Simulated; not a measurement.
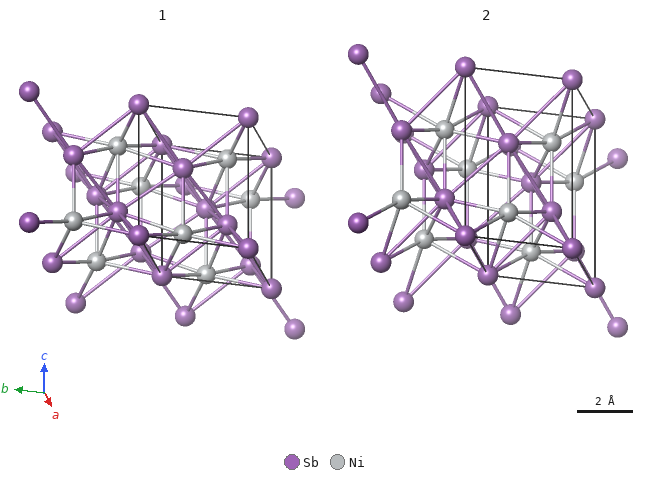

Two geometries of a crystal of Ni₂Sb₃ (a generated structure, set up in P-3m1) (coarse preliminary run), drawn at one scale. One is the start of a relaxation, the other its converged end. A ball-and-stick model of the cell of the calculation, repeated 2 × 2 × 1 with one cell outlined, seen from a free direction.

All numbers below come from DFT PBEsol, scalar-relativistic, plane waves, PAW. Settings: plane-wave cutoff 420 eV; k-point mesh 6 × 6 × 4; occupations gaussian; smearing width 0.1 eV; no spin polarisation; cell and atoms relaxed; force threshold 0.05 eV/Å; at most 60 steps.

Which of the two is the end point?

Structure 2 is the relaxed one. Case: Al → Sb on all its sites, cell and atoms relaxed. The largest moves relative to the cell, 0.63 Å, are those of Ni atoms. Largest moves by element: Ni 0.63 Å, Sb 0.02 Å. The drawn cell changes as follows: a = b 4.236 → 4.140 Å (−2.3 %), c 5.143 → 6.627 Å (+28.9 %); the volume changes by +23.0 %. Among the contacts that change: Ni–Sb 2.560 → 3.905 Å, Ni–Sb 2.558 → 2.873 Å, Sb–Sb 3.044 → 3.324 Å, Sb–Sb 2.880 → 3.121 Å. Near contacts open, among them: Ni–Sb (2.56 → 3.90 Å). The space group stays P-3m1 (No. 164). After 13 accepted moves (16 points after the start) the energy has fallen by 401 meV per atom. The largest force component goes from 0.53 to 0.012 eV/Å. The pressure goes from 31.43 to 0.02 GPa. The line search rejected the trial step at point 9 of the run, counted from 0. At 2 points the geometry stayed and the basis and grid were re-selected for the new cell (energy shift of 23.4 meV per atom at most each time).

Limits of the set-up: an element that often carries a moment was run without spin polarisation.

Cost: a run of the PBEsol cell relaxation behind this (5 atoms in its input) needed 97 s of wall time on one thread of AMD EPYC 7R43 (Zen 3), with a peak memory of 0.46 GiB. The command was `dft run input.yaml --threads 1 --pin off --max-ram 2560MiB --backend cpu --events-out ev --progress --plain --runs-dir out`. The host was shared, so the time is rough. The program was a development build.
